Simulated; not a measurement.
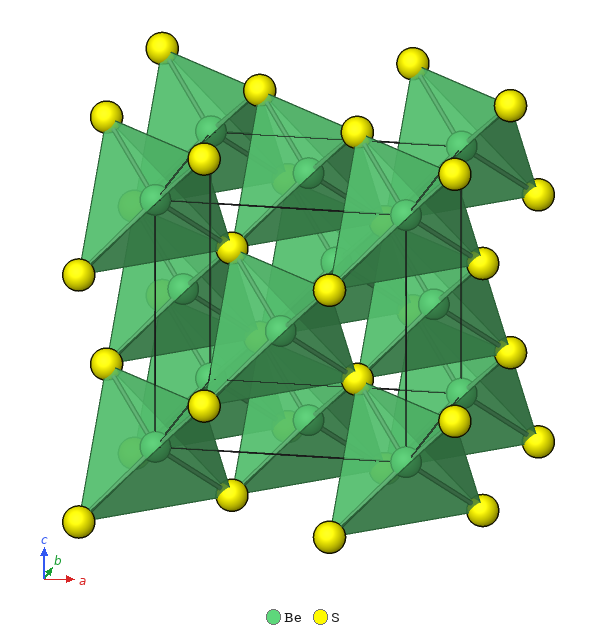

This polyhedral model is shown slightly off an axis. Thin lines show the conventional unit cell, with boundary atoms drawn in all their periodic places. Some atoms of the next cells are drawn as well.

Bonds are drawn for Be–S up to 2.61 Å (cut-off distances).

The composition is BeS.

Question: What is the name of this structure type?

Answer: Zinc blende (sphalerite type).

Question: What is the coordination of Be?

Answer: Each Be has four S in a tetrahedral arrangement.

Question: To which atoms is each S bonded?

Answer: Each S has four Be in a tetrahedral arrangement.

Question: Describe the connectivity.

Answer: The bonds build a three-dimensional framework.

Question: Which coordination polyhedra are shown, and how do they join?

Answer: The polyhedra are BeS4 tetrahedra; they share corners.

It derives from a structure as deposited in the Crystallography Open Database. Earlier steps of the study may have refined or changed the cell and positions. It went into a calculation with the program.

Run time: the run behind this (2 atoms in its input) took 5.2 s on one thread of AMD EPYC 9R45 (Zen 5). Command: `dft run input.yaml --threads 1 --pin off --max-ram 2560MiB --backend cpu --events-out ev --progress --plain --runs-dir out`. The host was shared, so the time is rough. The program was a development build.
